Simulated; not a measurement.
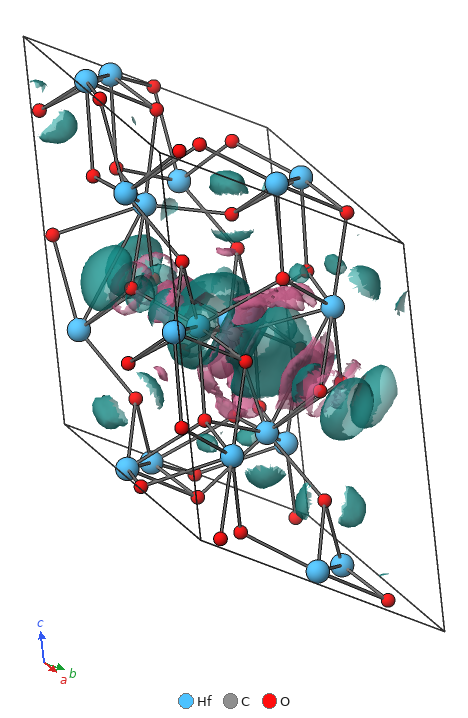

Figure. C on an oxygen site in HfO2 (48-site supercell, charge −1 at the neutral defect's positions). Change of density from the neutral defect, for each electron added, positive where density is gained: teal surfaces at +0.006 and pink ones at −0.006 1/Å³, in the supercell (defect at the centre) seen at an oblique angle (the regions close to the nuclei are left out). Cores are masked to 1.0 Å (Hf), 0.6 Å (C) and 0.6 Å (O).

Host space group P2_12_12; k mesh 2×2×2, Gaussian smearing of 0.05 eV; spin-polarised; the charge is compensated by a uniform background, with no correction for the cell's size. The host cell comes from a database of computed structures, not from a measurement. Periodic copies of the defect are only 8.7 Å apart, so its states may overlap. The defect started at one place with small seeded moments; other sites and spin states weren't tried.

All numbers below come from an electronic-structure code, DFT PBE, scalar-relativistic, plane waves, PAW.

Core electrons are frozen (PAW), so the fields are smoothed inside the atomic spheres.

Where does the charge come from or go?

The map is the change of the whole density, so it holds the host's screening as well as the carrier: about 30 % of it stands above the even share that like atoms far from the site hold, and about 35 % lies on the five atoms within 2.4 Å of the site, out of 48. The largest shares are on the C atom at the site (20 %).
- Shares are sums over atomic cells sized by the Bader volumes.
- The moment goes from 2.0 to 1.0 μB.
- The moment changes by about one μB, so the electron added is of one spin; this alone doesn't say whether it belongs to the defect or to a host band.

Run times: 7.6 min (charged defect), 40 s (perfect supercell) and 7.4 min (neutral defect), on 4 threads of Arm Neoverse N1, on a shared host.
